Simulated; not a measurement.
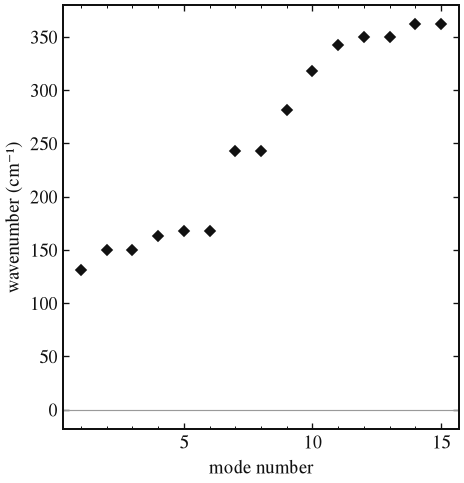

The picture above shows the zone-centre optical phonon frequencies (the three acoustic modes are left out) for AlNi₂, space group P-3m1 (No. 164).

Structure:
```cif
data_structure
_symmetry_space_group_name_H-M 'P 1'
_symmetry_Int_Tables_number 1
_cell_length_a 3.9363
_cell_length_b 3.9363
_cell_length_c 4.8519
_cell_angle_alpha 90.000
_cell_angle_beta 90.000
_cell_angle_gamma 120.000
_cell_volume 65.11
loop_
_atom_site_label
_atom_site_type_symbol
_atom_site_fract_x
_atom_site_fract_y
_atom_site_fract_z
_atom_site_occupancy
Al1 Al 0.33333 0.66667 0.19238 1
Al2 Al 0.66667 0.33333 0.80762 1
Ni1 Ni 0.33333 0.66667 0.68665 1
Ni2 Ni 0.66667 0.33333 0.31335 1
Ni3 Ni 0.00000 0.00000 0.50000 1
Ni4 Ni 0.00000 0.00000 0.00000 1
```

Calculation: harmonic phonon frequencies at the zone centre with atoms at rest in the given cell, without the long-range term of polar modes, the three translations left out, imaginary frequencies are negative; plane waves with PAW datasets, Γ-centred k mesh. Level: LDA, no spin polarisation.

wave cutoff 420 eV; k mesh 12×12×8; occupations Fermi–Dirac; smearing width 0.15 eV; pressure 0 GPa; phonon method linear response.

Question: Is the structure dynamically stable by these modes?

Answer: No frequency is imaginary, so the structure is stable to these displacements (zone-boundary modes weren't tested here).

Question: Where does the highest mode lie?

Answer: The highest mode lies at 361.8 cm⁻¹.

Question: List the optical modes with their degeneracies.

Answer: 130.8, 149.5 (×2), 163.4, 167.4 (×2), 242.8 (×2), 281.2, 317.7, 342.2, 350.1 (×2), 361.8 (×2) cm⁻¹.

Limits of the calculation: metal sensitive to the k mesh; no spin polarisation, a magnetic state may lie lower.

Timing: the LDA phonon run behind this took 9 min on 2 threads of Arm Neoverse V2, with a peak memory of 3.1 GiB. The command was `dft run input.yaml --threads 2 --pin off --max-ram 6144MiB --backend cpu --events-out ev --progress --plain --runs-dir out`. The host was shared with other jobs. The program was a development build.
